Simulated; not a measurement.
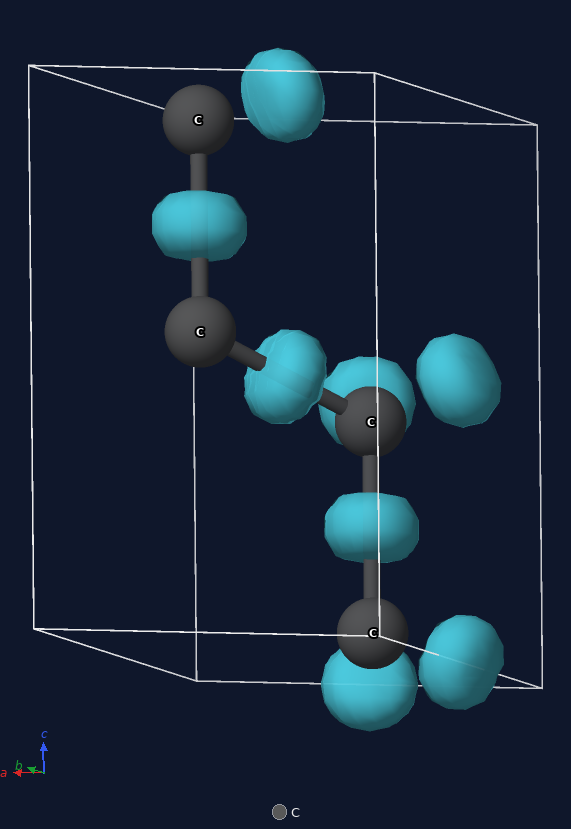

The picture shows: C. Isosurface of the electron localisation function at 0.85 (cyan), seen at an oblique angle. Only the valence region is drawn (cores and ρ < 0.01 e/Å³ removed). Sticks mark near contacts.

Space group P-1; changed on purpose from its base cell (equal xy, yz and zx shear strains of -2 %, PAW files); computed pressure about −3 GPa in this cell.

The calculation used DFT, PBEsol, PAW with the program's default frozen-core files, scalar-relativistic.

> What do the ELF domains correspond to?

At this value the surface marks out eight regions between bonded C–C atoms (shared pairs), counted in one cell of 4 atoms. Regions shared between cells count once.

Values along some short contacts:
C–C (1.52 Å): the ELF peaks at about 0.95 between the atoms: a covalent bond. C–C (1.56 Å): the ELF peaks at about 0.95 between the atoms: localised, covalent bonding.

> Metal or insulator at this level of theory?

It is gapped, with a Kohn–Sham gap of 3.1 eV on the k-point mesh, an upper bound to the gap of this method.

Timing: the run behind this (4 atoms in its input) took 12 s of wall time on one thread of Intel Xeon 6975P-C (Granite Rapids), with a peak memory of 0.59 GiB. The command was `dft run input.yaml --threads 1 --pin off --max-ram 6144MiB --backend cpu --events-out ev --progress --plain --runs-dir out`. The host was shared, and the program was a development build.
